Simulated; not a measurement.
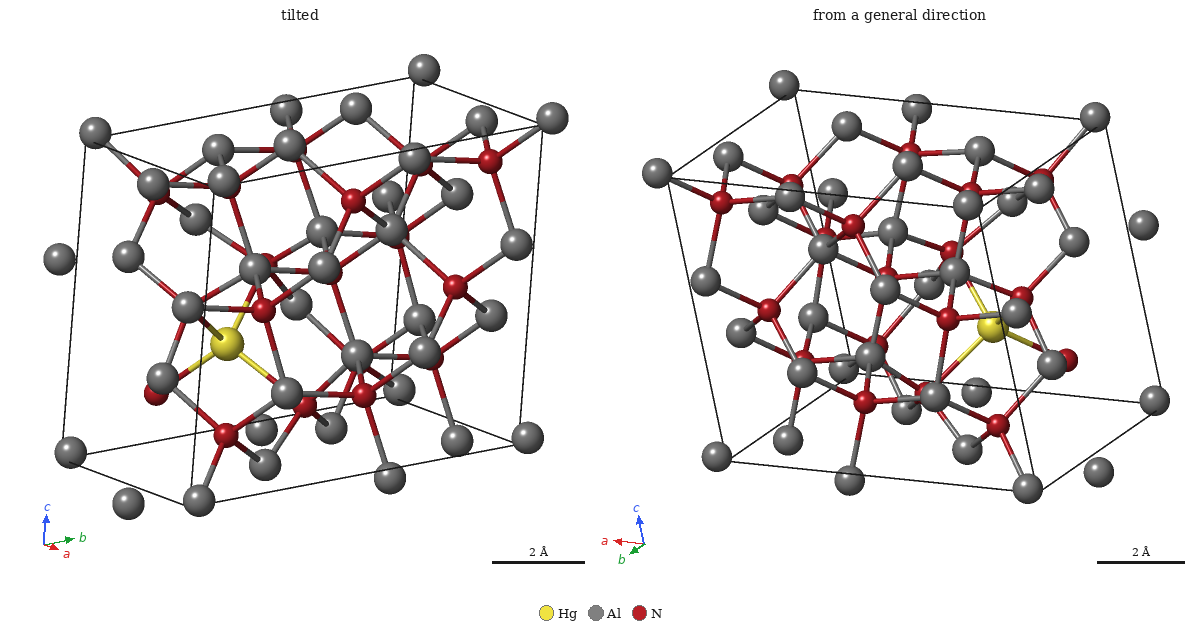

A ball-and-stick rendering, viewed slightly off an axis and from a general direction. The supercell is drawn as a box. The host is AlN, in a cell of 36 sites, and the cell carries a charge of -1.

### Describe the defect.

Mercury on an aluminium site (a substitutional impurity). It is bonded to four N in a tetrahedral arrangement at about 2.2 Å.

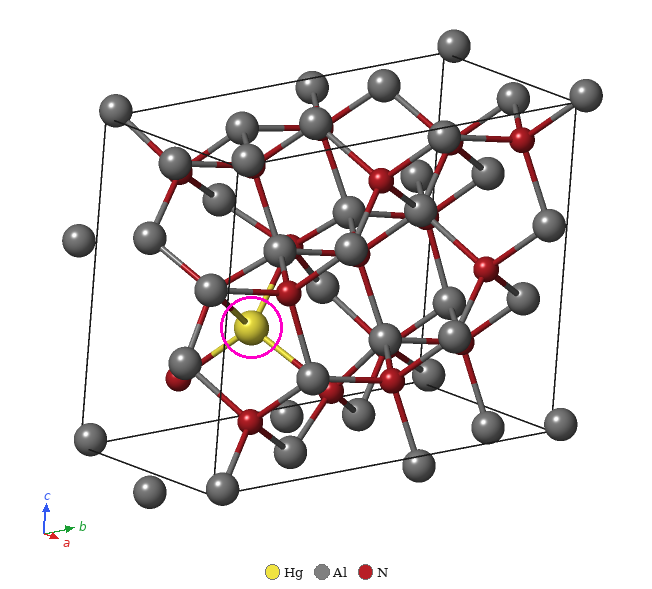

The same cell with a ring at the defect's site.

The atoms were relaxed in the host's cell with DFT PBE, scalar-relativistic, plane waves, PAW.

The PBE relaxation behind this (36 atoms in its input) took 11 s of wall time on 8 threads of Arm Neoverse V1, with a peak memory of 0.8 GiB. The machine was shared with other jobs. The program was a development build.
